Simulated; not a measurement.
System: Al₃Cu, space group P4/mmm (No. 123).

Starting cell:
```
CELL_PARAMETERS angstrom
0.00000 -2.77968 0.00000
0.00000 0.00000 -7.60296
8.33905 0.00000 0.00000
ATOMIC_POSITIONS crystal
Al 0.00000 0.50000 0.24998
Al 0.00000 0.50000 0.58332
Al 0.00000 0.50000 0.91665
Al 0.50000 0.77931 0.08332
Al 0.50000 0.77931 0.41665
Al 0.50000 0.77931 0.74998
Al 0.50000 0.22069 0.08332
Al 0.50000 0.22069 0.41665
Al 0.50000 0.22069 0.74998
Cu 0.00000 0.00000 0.24998
Cu 0.00000 0.00000 0.58332
Cu 0.00000 0.00000 0.91665
```

Method: rigid opening of a crystal across a plane by lengthening cell vector c along the normal, one cut a cell, unrelaxed, by plane-wave density functional theory with PAW datasets, free energies less that of the undisturbed cell; scalar-relativistic. Level: PBEsol, no spin polarisation.

| setting | value |
| --- | --- |
| wave cutoff | 420 eV |
| k mesh | 17×6×6 |
| occupations | Gaussian |
| smearing width | 0.15 eV |
| k shift | (0, 0, 0) (mesh steps) |
| start | relaxed |
| height of the cut | 0 (fraction of cell vector c) |

What does the calculation give for the separation energy and traction against opening? The opening takes the values 0.0, 0.5, 1.0, 2.0, 3.0, 6.0 Å.

The separation energy rises from 0.0 mJ/m² at opening 0.0 Å to 2785.2 mJ/m² at 6.0 Å. The traction goes from −0.60 GPa at opening 0.0 Å to 0.02 GPa at 6.0 Å, not monotonically, with a high of 14.49 GPa at 0.5 Å. The greatest sampled traction is 14.5 GPa. The opening at greatest traction is 0.5 Å.

| opening (Å) | separation energy (mJ/m²) | traction (GPa) |
| --- | --- | --- |
| 0.0 | 0.0 | −0.60 |
| 0.5 | 499.5 | 14.49 |
| 1.0 | 1221.7 | 13.77 |
| 2.0 | 2248.0 | 6.67 |
| 3.0 | 2655.2 | 2.07 |
| 6.0 | 2785.2 | 0.02 |

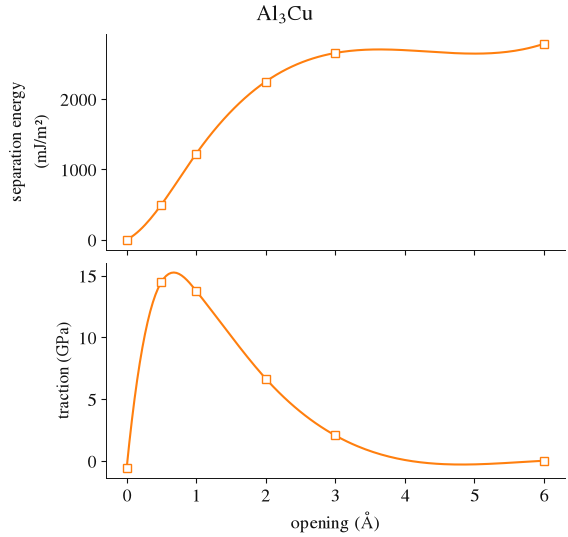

Run times: 6 of the runs behind this (PBEsol single point; inputs of 12 atoms) took 42 s to 2.3 min of wall time each (median 84 s), on 2 threads of Arm Neoverse V2. Launch command: `dft run input.yaml --threads 2 --pin off --max-ram 5120MiB --backend cpu --events-out ev --progress --plain --runs-dir out`. The hosts were shared, so the times are rough. The program was a development build.
